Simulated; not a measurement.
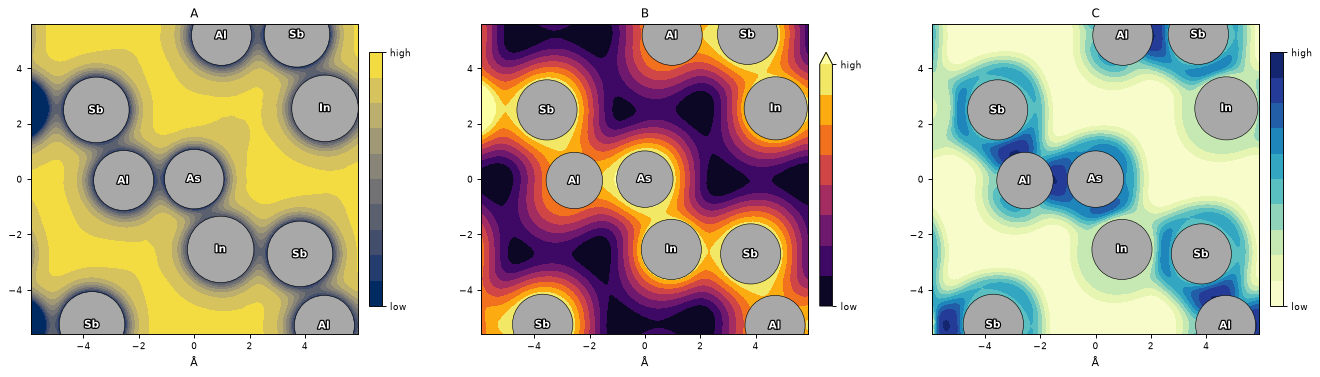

Al₈In₈Sb₁₅As (cell charge −1, with a compensating background) (cell with a defect): 3 fields on the (010) plane of the calculation cell, with unlabelled colour scales. Grey discs cover the atomic cores.

The program warned that a starting moment wasn't kept; spin-polarised, but the moments vanished.

Computed with DFT PBE, scalar-relativistic, plane waves, PAW.

The panels show electron localisation function, electrostatic potential energy of an electron and valence pseudo-density in some order. Assign them.

Answer. Panel A: electrostatic potential energy of an electron (low next to the atoms, rising into the space between them). Panel B: valence pseudo-density. Panel C: electron localisation function. From the grid: Al–As (2.55 Å): the density is about 0.42 e/Å³ at the midpoint; the ELF peaks at about 0.90 between the atoms. Al–Sb (2.74 Å): the density is about 0.37 e/Å³ at the midpoint; the ELF peaks at about 0.90 between the atoms.

Cost: the PBE relaxation behind this (32 atoms in its input) needed 3.3 min on 4 threads of Intel Xeon Platinum 8488C (Sapphire Rapids), with a peak memory of 4.6 GiB. The host was shared with other jobs. The program was a development build.
